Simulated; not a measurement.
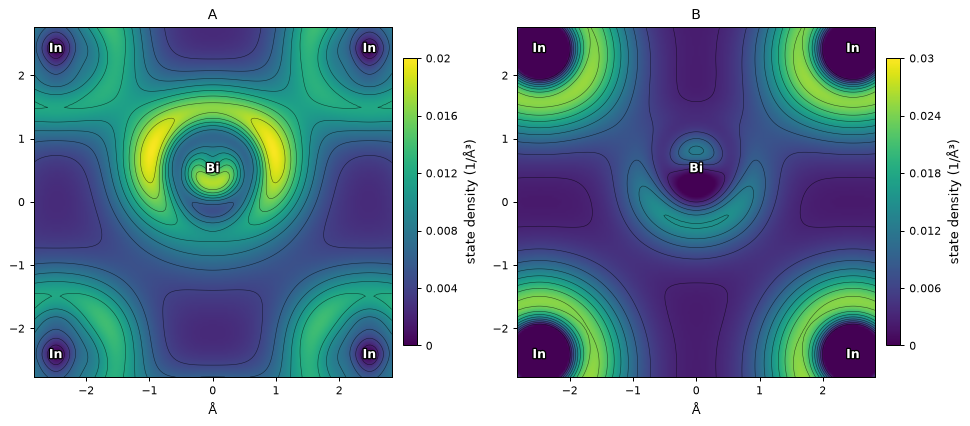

InBi: densities of the states in two energy windows, on the (100) plane of the conventional cell.

Space group P4/nmm; the calculation finds a residual pressure of about −2 GPa at this fixed cell. Spin-orbit coupling, left out here, splits and shifts the levels of such heavy elements, by tenths of an eV up to several eV.

Method: DFT LDA, scalar-relativistic, plane waves, PAW.

Core electrons are frozen (PAW), so the fields are smoothed inside the atomic spheres.

### Match the panels to the energy ranges (zero at the Fermi level): −6.4 to −4.3 eV and 0.0 to +1.2 eV.

Panel A: 0.0 to +1.2 eV, the empty states just over the Fermi level, mainly Bi 6p (50 %), In 5p (25 %) and In 5s (20 %).
Panel B: −6.4 to −4.3 eV, the lower third of the occupied valence band, mainly In 5s (50 %), Bi 6p (30 %) and In 5p (10 %).
The characters are Löwdin shares on a minimal set of atomic orbitals. At the bottom of an sp band the diffuse p orbitals of such a set take a share of s-like charge between the atoms, so the p share there is overstated.

Cost of the run: 44 s on 1 thread of Arm Neoverse N1, with other jobs on the host, peak memory 0.53 GiB.
